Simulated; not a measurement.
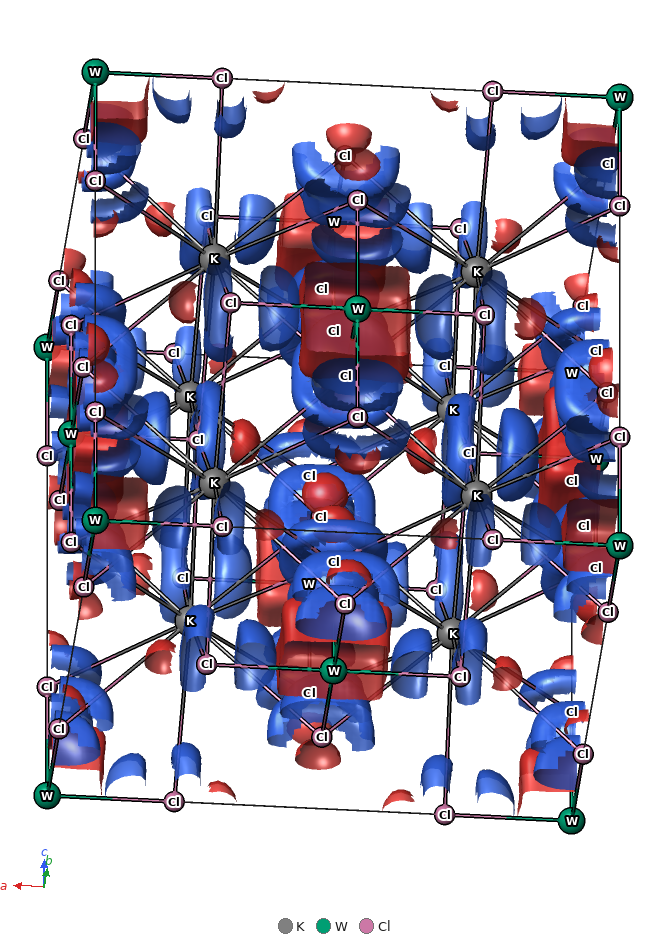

Figure. K$_{2}$WCl$_{6}$. Deformation density (self-consistent density less superposed neutral spherical atoms): blue surfaces at +0.02 and red ones at −0.02 e/Å³, in the conventional cell seen at an oblique angle (the regions close to the nuclei are left out). Cores are masked to 1.0 Å (K), 1.0 Å (W) and 0.7 Å (Cl).

Space group Fm-3m; not relaxed (largest force 0.4 eV/Å); the calculation finds a residual pressure of about −3 GPa at this fixed cell; spin-polarised. Net moment 2.0 μB in the 9-atom cell of the calculation; other magnetic orders weren't tried. The cell comes from a database of computed structures, not from a measurement.

Level of theory: DFT LDA, scalar-relativistic, plane waves, PAW.

Core electrons are frozen (PAW), so the fields are smoothed inside the atomic spheres.

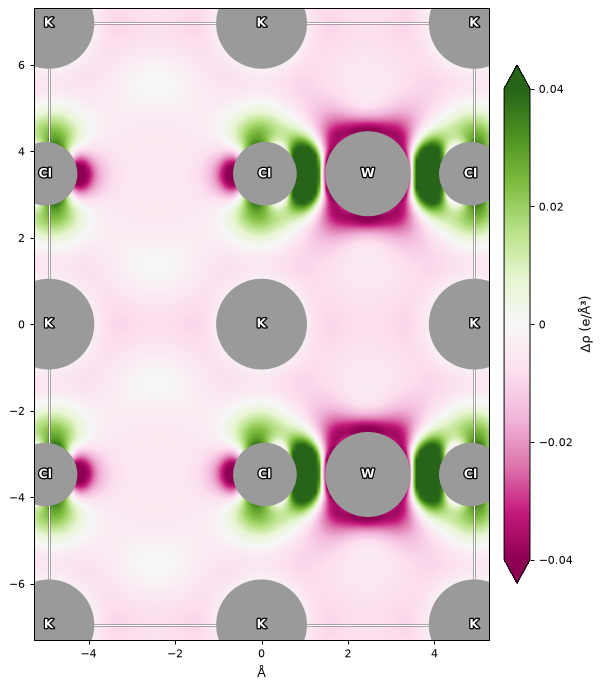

Second picture: a map on the (011) plane of the conventional cell, with grey discs over the atomic cores.

### Where does charge go when the atoms form this crystal?

Cl–W (2.38 Å): Δρ is +0.07 e/Å³ at the midpoint (close to a masked core, so read it with care).
- Cl–K (3.48 Å): Δρ is about zero at the midpoint, so little or no bond charge builds up halfway.
- Over the whole cell, outside the masked cores, the largest gain, 0.13 e/Å³, lies 1.0 Å from a chlorine nucleus and 1.4 Å from a tungsten one, and the largest loss lies at the edge of the masked core of Cl.
- In all about 0.13 e an atom is rearranged against the free atoms.
- Bader charges: K +0.87, W +1.84 and Cl −0.60 e.

The run behind this (9 atoms in its input) needed 73 s (wall time) on 2 threads of Arm Neoverse N1, with a peak memory of 0.65 GiB. The command was `dft run input.yaml --threads 2 --pin off --max-ram 4096MiB --backend cpu --events-out ev --progress --plain --runs-dir out`. The host was shared, so the time is rough. The program was a development build.
